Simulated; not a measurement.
## Geometry relaxation, with input and output: W (part 1 of 2)

The run: geometry relaxation of W (slab, 4 atoms in the cell). Method and program: DFT PBE, scalar-relativistic, plane waves, PAW, PAW set soft_1, no spin polarisation.

The structure derives from an entry of the Crystallography Open Database. The input holds or restrains some coordinates. Figures and captions count atoms from 1; the log counts them from 0 in places.

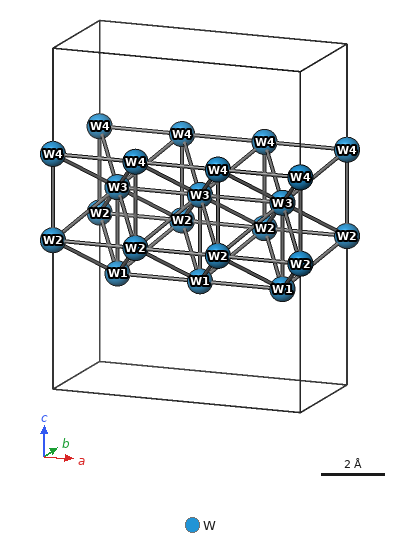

*The input geometry (ball-and-stick view of the 3 × 1 repeat of the cell, with the vacuum cut short, seen slightly off an axis; atoms are numbered from 1 in the order of the input). An atom can appear more than once, as a periodic image.*

### Input
```yaml
crystal:
  lattice:
    - [2.8547213223, 0.0, 0.0]
    - [0.0, 4.0371856108, 0.0]
    - [0.0, 0.0, 18.2820819834]
  atoms:
    - { symbol: W, position: [0.5, 0.5, 0.3828885576] }
    - { symbol: W, position: [0.0, 0.0, 0.4609628525] }
    - { symbol: W, position: [0.5, 0.5, 0.5390371475] }
    - { symbol: W, position: [0.0, 0.0, 0.6171114424] }
basis:
  ecutwfc: 420
kpoints:
  mp_grid: { grid: [10, 7, 1] }
hamiltonian:
  xc: pbe
  pseudopotentials: { kind: paw, paw: { folder: soft_1 } }
scf:
  occupations: { method: gaussian, width: 0.1 }
output:
  forces: true
  eigenvalues: true
  write_density: true
  write_potential: true
  elf: true
  volumetric_format: npy
relax:
  adjacent_minimum: "off"
  f_tol: 0.03
  max_steps: 50
  constraints: [{ sites: [0, 1] }]
efield:
  axis: 3
  dipole_correction: true
  ramp_width: 0.04
```

Launched with:
```bash
dft run input.yaml --threads 1 --pin off --max-ram 3072MiB --backend cpu --events-out ev --progress --plain --runs-dir out
```

### What the program printed
```
Engine: dft, aarch64-unknown-linux-gnu
Pseudopotentials: kind: paw
Pseudopotential: W, paw, valence charge 14, recommended cutoff 420 eV (normal), [file]
Functional definition: PBE
  parameter kappa = 0.804
  parameter beta = 0.06672455060314922
  exchange = pbe_x(kappa = kappa, mu = beta*pi^2/3)
  correlation = pbe_c(beta = beta)
Crystal: 4 atoms, lattice volume = 210.702 Å³
Basis set: ecut = 420 eV, 4145 PW (Γ), exchange–correlation on 40×54×250 points (8 copies of the dense FFT grid, shifted against one another)
Bands: 34, of which v1, the nominal top of the filled ones, is band 28 counted from 1 (27 counted from 0)
Symmetry: 4 space group operations
k-points: 24 of 70
Non-local potential: W, projectors of the file, l = 0: 3, l = 1: 2, l = 2: 2, l = 3: 1
PAW form: soft (Blöchl's): semilocal exchange-correlation on the pseudo side does not see the compensation charge
PAW one-centre angular grid: W, 590 points (default); XC on 64 Gauss nodes
Initial density: superposition of atomic densities (neutral atoms: chi_scale 0, normalization atom)
Initial wavefunctions: pseudopotential atomic-orbital guess
Functional: x = pbe(κ = 0.804, μ = 0.2195149727645171), c = pbe(β = 0.06672455060314922)
SCF iter   1: F=—  HF=-41540.677827 eV  |F-HF|=—  |Δ(HF+E_count)|=         —  Δρ=4.88e-2  dr2=3.39e1  ethr=3.10e-3  p=0.000 e·Å  D=6.11e-15 V/Å  ΔV_dip=-0.00 eV  dr2_dipole=4.00e-7  V_vac-E_F(+/−)=6.69/6.69 eV  ⟨swp⟩=8.5  Hψ=3901  notcnv=0
efield: sawtooth ramp at fractional position 0.9800 (placed from the atoms, in the widest stretch of the axis that holds none; the zero of the levels goes with the place), width 0.0400; the density the first Hamiltonian is built on has a dipole p = 0.000 e·Å; the dipole correction subtracts the counter field D = 6.11e-15 V/Å, which shifts the + side's vacuum level by -0.00 eV against the − side's; the planar-averaged density in the ramp window peaks in size at 5.0e-7 e/Å³
preconditioner: auto → LDOS  [metal: Δε(μ)=0.083 eV  Ē_g=4.329 eV  σ=0.100 eV  W_gap=0.43  n_scr=30 (ndim 8)  ℏωp=12.5 eV  f_vac=0.553  D(μ)=2.91/eV (n_scr^D=10)  β→1.0]
SCF iter   2: F=—  HF=-41544.731046 eV  |F-HF|=—  |Δ(HF+E_count)|=    4.05e0  Δρ=7.87e-2  dr2=1.20e2  ethr=3.10e-3  p=0.002 e·Å  D=1.39e-3 V/Å  ΔV_dip=-0.03 eV  dr2_dipole=4.51e-4  V_vac-E_F(+/−)=1.19/1.22 eV  ⟨swp⟩=5.1  Hψ=2296  notcnv=0  defer=24  recentre
SCF iter   3: F=—  HF=-41537.534013 eV  |F-HF|=—  |Δ(HF+E_count)|=    7.20e0  Δρ=1.62e-2  dr2=3.66e0  ethr=3.10e-3  p=0.000 e·Å  D=2.71e-4 V/Å  ΔV_dip=-0.00 eV  dr2_dipole=1.14e-6  V_vac-E_F(+/−)=5.35/5.36 eV  ⟨swp⟩=4.1  Hψ=2159  notcnv=0  defer=22
SCF iter   4: F=—  HF=-41537.167651 eV  |F-HF|=—  |Δ(HF+E_count)|=   3.66e-1  Δρ=6.63e-3  dr2=4.63e-1  ethr=3.10e-3  p=0.000 e·Å  D=1.25e-4 V/Å  ΔV_dip=-0.00 eV  dr2_dipole=2.77e-8  V_vac-E_F(+/−)=4.11/4.11 eV  ⟨swp⟩=3.0  Hψ=1408  notcnv=0  defer=21
SCF iter   5: F=—  HF=-41537.154044 eV  |F-HF|=—  |Δ(HF+E_count)|=   1.36e-2  Δρ=2.34e-3  dr2=5.01e-2  ethr=8.27e-4  p=0.000 e·Å  D=1.38e-4 V/Å  ΔV_dip=-0.00 eV  dr2_dipole=1.52e-9  V_vac-E_F(+/−)=4.11/4.11 eV  ⟨swp⟩=2.0  Hψ=936  notcnv=0  defer=20
SCF iter   6: F=—  HF=-41537.151187 eV  |F-HF|=—  |Δ(HF+E_count)|=   2.86e-3  Δρ=8.87e-4  dr2=1.07e-3  ethr=8.94e-5  p=0.000 e·Å  D=7.21e-5 V/Å  ΔV_dip=-0.00 eV  dr2_dipole=3.25e-8  V_vac-E_F(+/−)=4.15/4.15 eV  ⟨swp⟩=2.0  Hψ=1052  notcnv=0  defer=20
SCF iter   7: F=—  HF=-41537.151781 eV  |F-HF|=—  |Δ(HF+E_count)|=   5.94e-4  Δρ=4.02e-4  dr2=5.97e-4  ethr=1.92e-6  p=0.000 e·Å  D=6.15e-6 V/Å  ΔV_dip=-0.00 eV  dr2_dipole=1.09e-8  V_vac-E_F(+/−)=4.18/4.18 eV  ⟨swp⟩=3.5  Hψ=1740  notcnv=0  defer=20
SCF iter   8: F=—  HF=-41537.151746 eV  |F-HF|=—  |Δ(HF+E_count)|=   3.52e-5  Δρ=2.01e-4  dr2=1.39e-4  ethr=1.07e-6  p=0.000 e·Å  D=2.11e-6 V/Å  ΔV_dip=-0.00 eV  dr2_dipole=2.04e-10  V_vac-E_F(+/−)=4.17/4.17 eV  ⟨swp⟩=1.5  Hψ=885  notcnv=0  defer=20
SCF iter   9: F=-41537.151740 eV  HF=-41537.151744 eV  |F-HF|=4.31e-6  |Δ(HF+E_count)|=   1.91e-6  Δρ=5.90e-5  dr2=9.21e-6  ethr=4.02e-8  p=-0.000 e·Å  D=-3.00e-6 V/Å  ΔV_dip=0.00 eV  dr2_dipole=3.64e-10  V_vac-E_F(+/−)=4.17/4.17 eV  ⟨swp⟩=18.3  Hψ=8510  notcnv=0
SCF 1 converged in 9 iterations: F = -41537.151740 eV  dr2 = 9.21e-6
  greatest PAW one-centre occupation: 0.999 electrons in one spin orbital (limit 2), on the W atom at site 1 (counted from 0), in its partial waves of l = 0
relax step   1: F+E_penalty+E_count = -41537.15173975 eV  Δ(F+E_penalty+E_count) = +0.000e0 eV  max|allowed force component| = 2.201e0 eV/Å  Δτ_max = 0.0000 Å  (9 SCF iters, dr2 threshold 2.25e-5 eV, accepted)
Initial density: handed on by an earlier stage of this run
Initial wavefunctions: those handed on with the density
iter 1 solved again at ethr=2.25e-3 eV; its pass at ethr=3.10e-3 eV (dr2=1.26e0 eV) is discarded
SCF iter   1: F=—  HF=-41537.605979 eV  |F-HF|=—  |Δ(HF+E_count)|=         —  Δρ=1.35e-2  dr2=1.47e0  ethr=2.25e-3  p=-0.000 e·Å  D=-3.00e-6 V/Å  ΔV_dip=0.00 eV  dr2_dipole=2.92e-1  V_vac-E_F(+/−)=4.22/4.22 eV  ⟨swp⟩=1.2  Hψ=3342  notcnv=0  defer=15
efield: sawtooth ramp at fractional position 0.9800 (handed on by an earlier solve), width 0.0400; the density the first Hamiltonian is built on has a dipole p = -0.000 e·Å; the dipole correction subtracts the counter field D = -3.00e-6 V/Å, which shifts the + side's vacuum level by +0.00 eV against the − side's; the planar-averaged density in the ramp window peaks in size at 2.2e-6 e/Å³
preconditioner: auto → LDOS  [metal: Δε(μ)=0.053 eV  Ē_g=3.852 eV  σ=0.100 eV  W_gap=0.29  n_scr=30 (ndim 8)  ℏωp=12.5 eV  f_vac=0.573  D(μ)=4.42/eV (n_scr^D=24)  β→1.0]
SCF iter   2: F=—  HF=-41537.563092 eV  |F-HF|=—  |Δ(HF+E_count)|=   4.29e-2  Δρ=9.18e-3  dr2=1.41e0  ethr=2.25e-3  p=-0.003 e·Å  D=-2.45e-3 V/Å  ΔV_dip=0.04 eV  dr2_dipole=3.30e-1  V_vac-E_F(+/−)=4.11/4.06 eV  ⟨swp⟩=2.4  Hψ=1220  notcnv=0  defer=15
SCF iter   3: F=—  HF=-41537.508465 eV  |F-HF|=—  |Δ(HF+E_count)|=   5.46e-2  Δρ=1.89e-3  dr2=2.02e-2  ethr=2.25e-3  p=-0.006 e·Å  D=-4.83e-3 V/Å  ΔV_dip=0.09 eV  dr2_dipole=1.44e-3  V_vac-E_F(+/−)=4.23/4.14 eV  ⟨swp⟩=2.0  Hψ=1163  notcnv=0  defer=19
SCF iter   4: F=—  HF=-41537.505331 eV  |F-HF|=—  |Δ(HF+E_count)|=   3.13e-3  Δρ=8.08e-4  dr2=1.65e-3  ethr=3.60e-5  p=-0.006 e·Å  D=-5.28e-3 V/Å  ΔV_dip=0.10 eV  dr2_dipole=4.59e-5  V_vac-E_F(+/−)=4.25/4.15 eV  ⟨swp⟩=3.1  Hψ=1495  notcnv=0  defer=19
SCF iter   5: F=—  HF=-41537.505583 eV  |F-HF|=—  |Δ(HF+E_count)|=   2.52e-4  Δρ=3.51e-4  dr2=2.73e-4  ethr=2.95e-6  p=-0.008 e·Å  D=-6.96e-3 V/Å  ΔV_dip=0.13 eV  dr2_dipole=3.37e-5  V_vac-E_F(+/−)=4.27/4.14 eV  ⟨swp⟩=2.1  Hψ=1236  notcnv=0  defer=19
SCF iter   6: F=—  HF=-41537.505777 eV  |F-HF|=—  |Δ(HF+E_count)|=   1.94e-4  Δρ=1.09e-4  dr2=2.82e-5  ethr=4.88e-7  p=-0.009 e·Å  D=-7.54e-3 V/Å  ΔV_dip=0.14 eV  dr2_dipole=5.57e-7  V_vac-E_F(+/−)=4.28/4.15 eV  ⟨swp⟩=2.0  Hψ=1091  notcnv=0  defer=19
SCF iter   7: F=-41537.505792 eV  HF=-41537.505793 eV  |F-HF|=2.82e-7  |Δ(HF+E_count)|=   1.57e-5  Δρ=2.87e-5  dr2=3.30e-6  ethr=5.04e-8  p=-0.009 e·Å  D=-7.84e-3 V/Å  ΔV_dip=0.14 eV  dr2_dipole=2.50e-7  V_vac-E_F(+/−)=4.29/4.15 eV  ⟨swp⟩=19.3  Hψ=8546  notcnv=0
SCF 2 converged in 7 iterations: F = -41537.505792 eV  dr2 = 3.30e-6
  Residual-converged pass: ⟨swp⟩=1.0  Hψ=912  notcnv=0  max |occ|·‖R‖ = 7.0e-9 eV (tolerance 1.0e-8 eV)  dr2=3.30e-6  dr2_onsite=1.70e-8  max |Δocc| = 7.8e-11
relax step   2: F+E_penalty+E_count = -41537.50579248 eV  Δ(F+E_penalty+E_count) = -3.541e-1 eV  max|allowed force component| = 7.022e-1 eV/Å  Δτ_max = 0.1994 Å  (7 SCF iters, dr2 threshold 1.00e-4 eV, accepted)
SCF iter   1: F=—  HF=-41537.693426 eV  |F-HF|=—  |Δ(HF+E_count)|=         —  Δρ=1.43e-2  dr2=2.08e0  ethr=3.10e-3  p=-0.009 e·Å  D=-7.84e-3 V/Å  ΔV_dip=0.14 eV  dr2_dipole=3.28e-1  V_vac-E_F(+/−)=4.33/4.19 eV  ⟨swp⟩=5.3  Hψ=2166  notcnv=0  defer=15
efield: sawtooth ramp at fractional position 0.9800 (handed on by an earlier solve), width 0.0400; the density the first Hamiltonian is built on has a dipole p = -0.009 e·Å; the dipole correction subtracts the counter field D = -7.84e-3 V/Å, which shifts the + side's vacuum level by +0.14 eV against the − side's; the planar-averaged density in the ramp window peaks in size at 2.1e-6 e/Å³
preconditioner: auto → LDOS  [metal: Δε(μ)=0.028 eV  Ē_g=4.015 eV  σ=0.100 eV  W_gap=0.15  n_scr=30 (ndim 8)  ℏωp=12.5 eV  f_vac=0.580  D(μ)=4.17/eV (n_scr^D=24)  β→1.0]
SCF iter   2: F=—  HF=-41537.658462 eV  |F-HF|=—  |Δ(HF+E_count)|=   3.50e-2  Δρ=1.00e-2  dr2=1.33e0  ethr=3.10e-3  p=0.006 e·Å  D=5.26e-3 V/Å  ΔV_dip=-0.10 eV  dr2_dipole=1.28e-1  V_vac-E_F(+/−)=3.98/4.08 eV  ⟨swp⟩=2.1  Hψ=1342  notcnv=0  defer=21
SCF iter   3: F=—  HF=-41537.573076 eV  |F-HF|=—  |Δ(HF+E_count)|=   8.54e-2  Δρ=2.32e-3  dr2=5.44e-2  ethr=2.37e-3  p=-0.007 e·Å  D=-6.25e-3 V/Å  ΔV_dip=0.11 eV  dr2_dipole=4.38e-4  V_vac-E_F(+/−)=4.24/4.12 eV  ⟨swp⟩=2.2  Hψ=1162  notcnv=0  defer=21
SCF iter   4: F=—  HF=-41537.566297 eV  |F-HF|=—  |Δ(HF+E_count)|=   6.78e-3  Δρ=5.22e-4  dr2=1.23e-3  ethr=9.72e-5  p=-0.009 e·Å  D=-7.79e-3 V/Å  ΔV_dip=0.14 eV  dr2_dipole=1.74e-4  V_vac-E_F(+/−)=4.24/4.10 eV  ⟨swp⟩=2.8  Hψ=1299  notcnv=0  defer=20
SCF iter   5: F=—  HF=-41537.566213 eV  |F-HF|=—  |Δ(HF+E_count)|=   8.45e-5  Δρ=1.66e-4  dr2=7.51e-5  ethr=2.21e-6  p=-0.012 e·Å  D=-1.00e-2 V/Å  ΔV_dip=0.18 eV  dr2_dipole=1.08e-6  V_vac-E_F(+/−)=4.27/4.09 eV  ⟨swp⟩=2.8  Hψ=1461  notcnv=0  defer=19
SCF iter   6: F=-41537.566224 eV  HF=-41537.566234 eV  |F-HF|=1.05e-5  |Δ(HF+E_count)|=   2.17e-5  Δρ=6.24e-5  dr2=2.05e-5  ethr=5.50e-8  p=-0.013 e·Å  D=-1.08e-2 V/Å  ΔV_dip=0.20 eV  dr2_dipole=7.85e-8  V_vac-E_F(+/−)=4.28/4.08 eV  ⟨swp⟩=19.5  Hψ=9105  notcnv=0
SCF 3 converged in 6 iterations: F = -41537.566224 eV  dr2 = 2.05e-5
  Residual-converged pass: ⟨swp⟩=1.0  Hψ=912  notcnv=0  max |occ|·‖R‖ = 7.1e-9 eV (tolerance 1.0e-8 eV)  dr2=2.05e-5  dr2_onsite=9.18e-8  max |Δocc| = 1.3e-10
  greatest PAW one-centre occupation: 0.999 electrons in one spin orbital (limit 2), on the W atom at site 2 (counted from 0), in its partial waves of l = 0
relax step   3: F+E_penalty+E_count = -41537.56622401 eV  Δ(F+E_penalty+E_count) = -6.043e-2 eV  max|allowed force component| = 3.024e-1 eV/Å  Δτ_max = 0.1502 Å  (6 SCF iters, dr2 threshold 3.08e-5 eV, accepted)
SCF iter   1: F=—  HF=-41537.571008 eV  |F-HF|=—  |Δ(HF+E_count)|=         —  Δρ=1.75e-3  dr2=1.03e-2  ethr=6.59e-4  p=-0.013 e·Å  D=-1.08e-2 V/Å  ΔV_dip=0.20 eV  dr2_dipole=1.59e-5  V_vac-E_F(+/−)=4.28/4.08 eV  ⟨swp⟩=2.0  Hψ=1339  notcnv=0  defer=19
efield: sawtooth ramp at fractional position 0.9800 (handed on by an earlier solve), width 0.0400; the density the first Hamiltonian is built on has a dipole p = -0.013 e·Å; the dipole correction subtracts the counter field D = -1.08e-2 V/Å, which shifts the + side's vacuum level by +0.20 eV against the − side's; the planar-averaged density in the ramp window peaks in size at 2.3e-6 e/Å³
preconditioner: auto → LDOS  [metal: Δε(μ)=0.007 eV  Ē_g=3.936 eV  σ=0.100 eV  W_gap=0.04  n_scr=30 (ndim 8)  ℏωp=12.5 eV  f_vac=0.577  D(μ)=4.66/eV (n_scr^D=24)  β→1.0]
SCF iter   2: F=—  HF=-41537.570796 eV  |F-HF|=—  |Δ(HF+E_count)|=   2.12e-4  Δρ=8.62e-4  dr2=7.11e-3  ethr=1.84e-5  p=-0.012 e·Å  D=-1.07e-2 V/Å  ΔV_dip=0.20 eV  dr2_dipole=3.06e-5  V_vac-E_F(+/−)=4.29/4.10 eV  ⟨swp⟩=2.0  Hψ=1304  notcnv=0  defer=17
SCF iter   3: F=—  HF=-41537.570136 eV  |F-HF|=—  |Δ(HF+E_count)|=   6.60e-4  Δρ=2.37e-4  dr2=4.29e-4  ethr=1.27e-5  p=-0.012 e·Å  D=-1.01e-2 V/Å  ΔV_dip=0.18 eV  dr2_dipole=2.02e-5  V_vac-E_F(+/−)=4.28/4.09 eV  ⟨swp⟩=2.1  Hψ=1100  notcnv=0  defer=17
SCF iter   4: F=—  HF=-41537.570079 eV  |F-HF|=—  |Δ(HF+E_count)|=   5.69e-5  Δρ=5.17e-5  dr2=9.69e-6  ethr=7.67e-7  p=-0.012 e·Å  D=-1.02e-2 V/Å  ΔV_dip=0.19 eV  dr2_dipole=8.56e-7  V_vac-E_F(+/−)=4.28/4.09 eV  ⟨swp⟩=3.0  Hψ=1329  notcnv=0  defer=17
SCF iter   5: F=-41537.570081 eV  HF=-41537.570081 eV  |F-HF|=2.30e-7  |Δ(HF+E_count)|=   1.53e-6  Δρ=2.12e-5  dr2=1.44e-6  ethr=1.66e-8  p=-0.012 e·Å  D=-1.01e-2 V/Å  ΔV_dip=0.18 eV  dr2_dipole=1.16e-9  V_vac-E_F(+/−)=4.28/4.09 eV  ⟨swp⟩=17.3  Hψ=7862  notcnv=0
SCF 4 converged in 5 iterations: F = -41537.570081 eV  dr2 = 1.44e-6
relax step   4: F+E_penalty+E_count = -41537.57008080 eV  Δ(F+E_penalty+E_count) = -3.857e-3 eV  max|allowed force component| = 2.191e-2 eV/Å  Δτ_max = 0.0245 Å  (5 SCF iters, dr2 threshold 9.31e-6 eV, accepted)
iter 1 solved again at ethr=2.57e-9 eV; its pass at ethr=3.10e-3 eV (dr2=1.44e-6 eV) is discarded
SCF iter   1: F=—  HF=-41537.570074 eV  |F-HF|=—  |Δ(HF+E_count)|=         —  Δρ=2.12e-5  dr2=1.44e-6  ethr=2.57e-9  p=-0.012 e·Å  D=-1.01e-2 V/Å  ΔV_dip=0.18 eV  dr2_dipole=1.19e-9  V_vac-E_F(+/−)=4.28/4.09 eV  ⟨swp⟩=1.0  Hψ=2208  notcnv=0
efield: sawtooth ramp at fractional position 0.9800 (handed on by an earlier solve), width 0.0400; the density the first Hamiltonian is built on has a dipole p = -0.012 e·Å; the dipole correction subtracts the counter field D = -1.01e-2 V/Å, which shifts the + side's vacuum level by +0.18 eV against the − side's; the planar-averaged density in the ramp window peaks in size at 2.3e-6 e/Å³
preconditioner: auto → LDOS  [metal: Δε(μ)=0.014 eV  Ē_g=3.939 eV  σ=0.100 eV  W_gap=0.08  n_scr=30 (ndim 8)  ℏωp=12.5 eV  f_vac=0.577  D(μ)=4.65/eV (n_scr^D=24)  β→1.0]
SCF iter   2: F=—  HF=-41537.570082 eV  |F-HF|=—  |Δ(HF+E_count)|=   7.36e-6  Δρ=1.26e-5  dr2=1.16e-6  ethr=2.56e-9  p=-0.012 e·Å  D=-1.00e-2 V/Å  ΔV_dip=0.18 eV  dr2_dipole=8.54e-9  V_vac-E_F(+/−)=4.28/4.09 eV  ⟨swp⟩=2.0  Hψ=1204  notcnv=0
SCF iter   3: F=—  HF=-41537.570081 eV  |F-HF|=—  |Δ(HF+E_count)|=   4.74e-8  Δρ=6.18e-6  dr2=1.94e-7  ethr=2.07e-9  p=-0.012 e·Å  D=-1.00e-2 V/Å  ΔV_dip=0.18 eV  dr2_dipole=2.45e-10  V_vac-E_F(+/−)=4.28/4.09 eV  ⟨swp⟩=2.0  Hψ=1127  notcnv=0
SCF iter   4: F=-41537.570082 eV  HF=-41537.570082 eV  |F-HF|=5.15e-9  |Δ(HF+E_count)|=   6.47e-8  Δρ=2.12e-6  dr2=1.74e-8  ethr=1.79e-10  p=-0.012 e·Å  D=-9.99e-3 V/Å  ΔV_dip=0.18 eV  dr2_dipole=2.17e-13  V_vac-E_F(+/−)=4.27/4.09 eV  ⟨swp⟩=11.2  Hψ=5988  notcnv=0
SCF 5 converged in 4 iterations: F = -41537.570082 eV  dr2 = 1.74e-8
relax step   5: F+E_penalty+E_count = -41537.57008155 eV  Δ(F+E_penalty+E_count) = -7.465e-7 eV  max|allowed force component| = 2.241e-2 eV/Å  Δτ_max = 0.0000 Å  (4 SCF iters, accepted)
```
